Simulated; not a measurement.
Read the following structure.

```xyz
9
Lattice="4.3300 0.0000 0.0000 -2.1650 3.7499 0.0000 0.0000 0.0000 17.6486" Properties=species:S:1:pos:R:3 pbc="T T T"
Ge    0.0000    0.0000    0.0000
Sb    0.0000    2.4999    9.6026
Sb    2.1650    1.2500    8.0460
Sb    2.1650    1.2500   13.9560
Sb    0.0000    2.4999    3.6926
Te    0.0000    2.4999   15.9635
Te    2.1650    1.2500    1.6851
Te    0.0000    0.0000   12.2475
Te    0.0000    0.0000    5.4011
```

Question: Characterise the structure given above.

Answer: The structure is one of GeSb₄Te₄. The structure has P-3m1 (No. 164) symmetry and a primitive hexagonal lattice. Content of the cell: 1 Ge, 4 Sb, 4 Te (Z = 1).

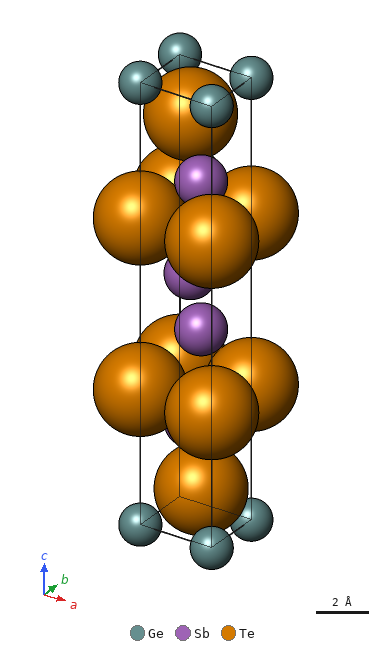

Structure drawing (space-filling), viewed slightly off an axis. The conventional unit cell is drawn as a box.

The model was built from a structure listed in the Materials Project. Earlier steps of the study, as a rule a relaxation of our own, may have changed the cell and positions, so they can lie some per cent off the listed ones. It was the input of a calculation with the program.

Time and hardware: the PBE phonon run behind this took 6.4 min on 4 threads of Intel Xeon 6975P-C (Granite Rapids), with a peak memory of 6.1 GiB. Command: `dft run input.yaml --threads 4 --pin off --max-ram 12288MiB --backend cpu --events-out ev --progress --plain --runs-dir out`. The host was shared with other jobs. The program was a development build.
